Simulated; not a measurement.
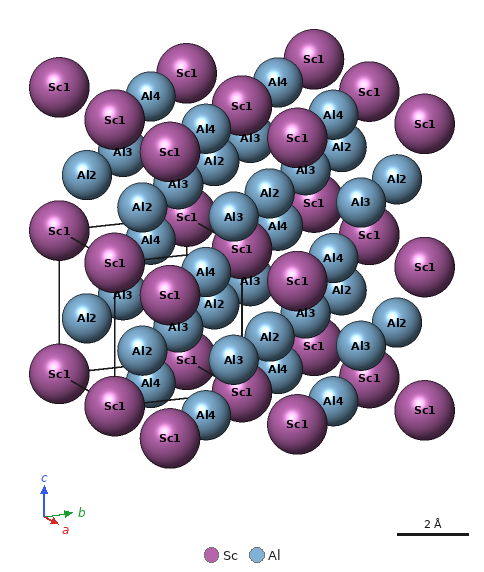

Starting structure of crystalline ScAl$_{3}$ (set up in P4/mmm). Style: spheres-only. Shown: the cell of the calculation, repeated 2 × 2 × 2 with one cell outlined, slightly off an axis.

Case: biaxial strain in the a-b plane of -4.0 %; c and atoms relaxed.

Level of theory: DFT PBE, scalar-relativistic, plane waves, PAW.

Input file:
```yaml
crystal:
  lattice:
    - [3.9411173723, 0.0, 0.0]
    - [0.0, 3.9411173723, 0.0]
    - [0.0, 0.0, 4.2038585304]
  atoms:
    - { symbol: Sc, position: [0.0, 0.0, 0.0] }
    - { symbol: Al, position: [0.5, 0.0, 0.5] }
    - { symbol: Al, position: [0.0, 0.5, 0.5] }
    - { symbol: Al, position: [0.5, 0.5, 0.0] }
basis:
  ecutwfc: 420
kpoints:
  mp_grid: { grid: [12, 12, 12] }
hamiltonian:
  xc: pbe
scf:
  occupations: { method: gaussian, width: 0.1 }
output:
  forces: true
  stress: true
  eigenvalues: true
relax:
  adjacent_minimum: "off"
  f_tol: 0.008
  max_steps: 40
  cell: { stress_tol: 0.015, fix: [a, b, gamma] }
```

Run as
```bash
dft run input.yaml --threads 1 --pin off --max-ram 2560MiB --backend cpu --events-out ev --progress --plain --runs-dir out
```

**Predict the outcome.**

The atoms keep their places relative to the cell (all moves are under 0.005 Å). The volume changes by −0.6 %, with a = b unchanged at 3.941 Å, c 4.204 → 4.178 Å (−0.6 %). Some distances before and after: Sc1–Al2 2.881 → 2.872 Å, Al2–Al4 2.881 → 2.872 Å. The space group stays P4/mmm (No. 123). After 3 accepted moves (4 points after the start) the energy has fallen by 1.6 meV per cell of the calculation. All forces vanish by symmetry, so only the cell relaxes. The pressure goes from 6.02 to 6.64 GPa. At 1 point the geometry stayed and the basis and grid were re-selected for the new cell (energy shift of 0.1 meV per cell of the calculation at most each time).

History of the run:

```json
{"step": "0", "E − E(0), meV/atom": "0.00", "pressure, GPa": "6.02", "volume, Å³/atom": "16.324", "note": ""}
{"step": "1", "E − E(0), meV/atom": "-0.28", "pressure, GPa": "7.08", "volume, Å³/atom": "16.155", "note": ""}
{"step": "2", "E − E(0), meV/atom": "-0.43", "pressure, GPa": "6.64", "volume, Å³/atom": "16.224", "note": ""}
{"step": "3", "E − E(0), meV/atom": "-0.43", "pressure, GPa": "6.65", "volume, Å³/atom": "16.223", "note": ""}
{"step": "4", "E − E(0), meV/atom": "-0.40", "pressure, GPa": "6.64", "volume, Å³/atom": "16.223", "note": "same geometry, new basis"}
```

Run time: the PBE cell relaxation behind this (4 atoms in its input) took 25 s on one thread of Intel Xeon 6975P-C (Granite Rapids), with a peak memory of 0.53 GiB. The host was shared, so the time is rough. The program was a development build.
